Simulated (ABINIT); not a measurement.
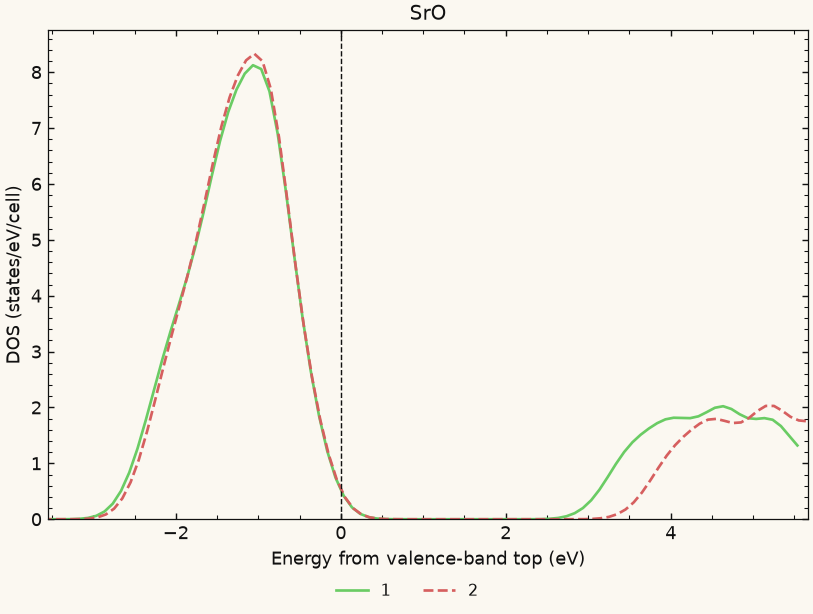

Total densities of states of NiAs-type SrO, space group P6_3/mmc, 4 atoms in the cell (a = 3.553 Å, c = 6.217 Å (hexagonal axes)), by two methods on the same cell. The DOS curves are built from the levels of the k mesh with Gaussians 0.55 eV wide, which also blur the band edges; ripples of that width can come from the mesh. Each is counted from its own valence-band top.

### Which curve is which? The methods: r2SCAN, PBEsol.

1 is PBEsol; 2 is r2SCAN. PBEsol gives a gap of 2.93 eV and r2SCAN gives a gap of 3.53 eV.

Settings. PBEsol: JTH PAW PBE v2.0, no spin polarisation, no spin-orbit coupling, 9×9×5 k mesh, 626 eV cutoff, Fermi-Dirac smearing of 0.05 eV (ABINIT). r2SCAN: JTH PAW PBE v2.0, no spin polarisation, no spin-orbit coupling, 9×9×5 k mesh, 762 eV cutoff, Fermi-Dirac smearing of 0.05 eV (ABINIT).

Gaps are the smallest over all k points computed. The PAW data sets were made with another functional. LDA, GGA and most meta-GGA functionals understate gaps. The usual form of SrO is rocksalt.

Wall times with 4 atoms in the input: PBEsol band structure, 2.2 min; r2SCAN band structure, 7.4 min. They ran on one thread of Arm Neoverse V2. Launch command: `abinit run.abi > log 2>&1`. This isn't a like-for-like benchmark. The hosts were shared with other jobs.
